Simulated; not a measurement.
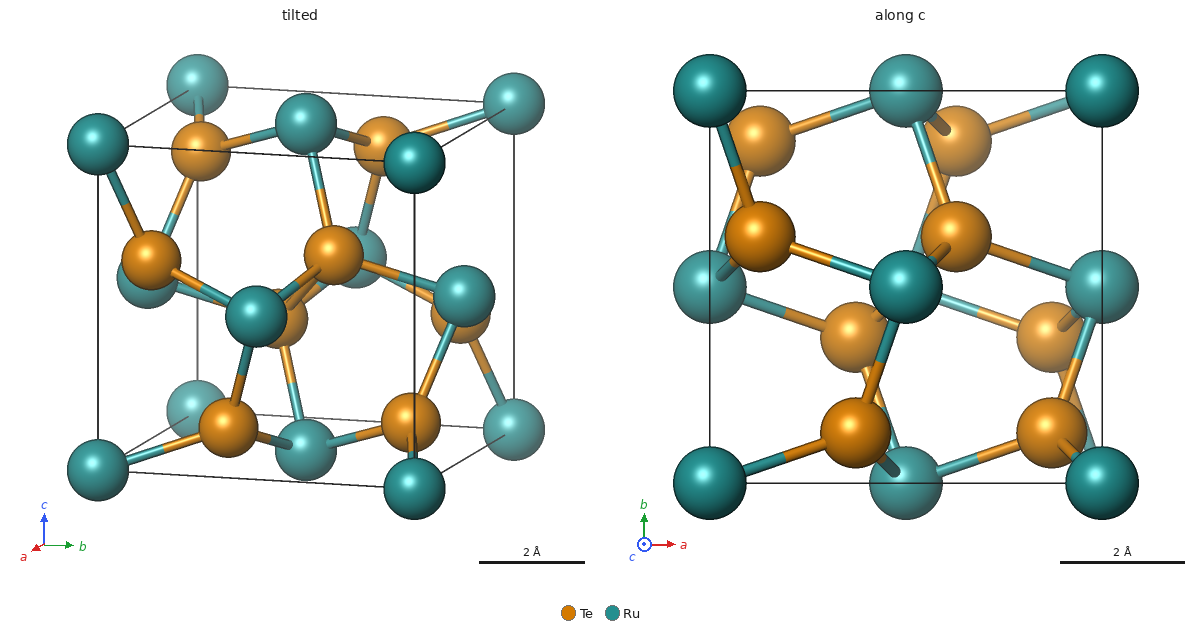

Crystal structure, ball-and-stick style, seen slightly off an axis and along the c axis. The conventional unit cell is drawn as a box.

The box has a = 6.376 Å, b = 6.376 Å, c = 6.376 Å, α = 90.00°, β = 90.00°, γ = 90.00°.

A stick is drawn for Ru–Te up to 3.32 Å, Te–Te up to 3.20 Å (cut-off distances).

Q: What is the chemical formula?

A: Te2Ru. The cell holds 8 Te, 4 Ru, counting shared atoms by their share.

Q: Identify the space group.

A: Pa-3 (No. 205), with Te on 8c and Ru on 4a.

Q: Which prototype does it follow?

A: Pyrite.

Q: How many neighbours does Te have, and of what kind?

A: Three Ru and one Te in a distorted tetrahedral arrangement (about 2.6 Å to Ru, 2.8 Å to Te).

Q: Describe the bonded network.

A: The bonds build a three-dimensional framework.

The cell started as a structure listed in the Materials Project. A relaxation with DFT, PBEsol, plane waves, PAW gave the geometry drawn.

Time and hardware: the PBEsol relaxation behind this (12 atoms in its input) took 33 s of wall time on 4 threads of Arm Neoverse V1, with a peak memory of 1 GiB. The host was shared, so the time is rough. The program was a development build.
